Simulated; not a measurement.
Input structure:

```yaml
crystal:
  lattice:
    - [2.72800, 0.00000, 0.00000]
    - [-1.36400, 2.36252, 0.00000]
    - [0.00000, 0.00000, 4.22600]
  atoms:
    - { symbol: Li, position: [0.00000, 0.00000, 0.00000] }
    - { symbol: Pt, position: [0.66667, 0.33333, 0.50000] }
```

**Summarise the structure in words.**

The solid is LiPt. Space group: P-6m2 (No. 187). Lattice: primitive hexagonal. One cell contains 1 Li, 1 Pt, 2 atoms in all. The Li atoms are each bonded to six Li and six Pt in an anticuboctahedral arrangement (2.73 Å to Li, 2.64 Å to Pt). About every Pt there are six Li and six Pt in an anticuboctahedral arrangement (2.64 Å to Li, 2.73 Å to Pt). The bonds build a three-dimensional framework.

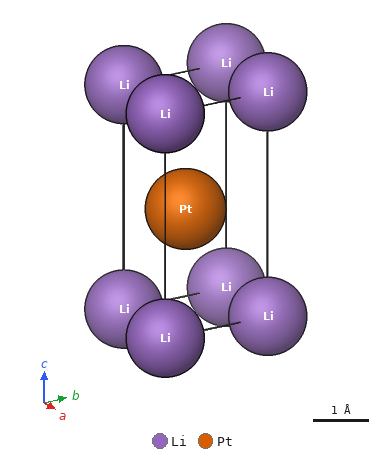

Crystal structure, spheres-only style, seen slightly off an axis. Lines trace the edges of the conventional unit cell.

The initial geometry was a structure based on an entry of the Crystallography Open Database. Earlier steps of the study may have refined or changed the cell and positions. It was run through an electronic-structure code as a DFT input.

The PBEsol single point behind this (2 atoms in its input) needed 0.75 s (wall time) on 2 threads of Arm Neoverse V2, with a peak memory of 0.27 GiB. Command: `dft run input.yaml --threads 2 --pin off --max-ram 5632MiB --backend cpu --events-out ev --progress --plain --runs-dir out`. The host was shared, so the time is rough. The program was a development build.
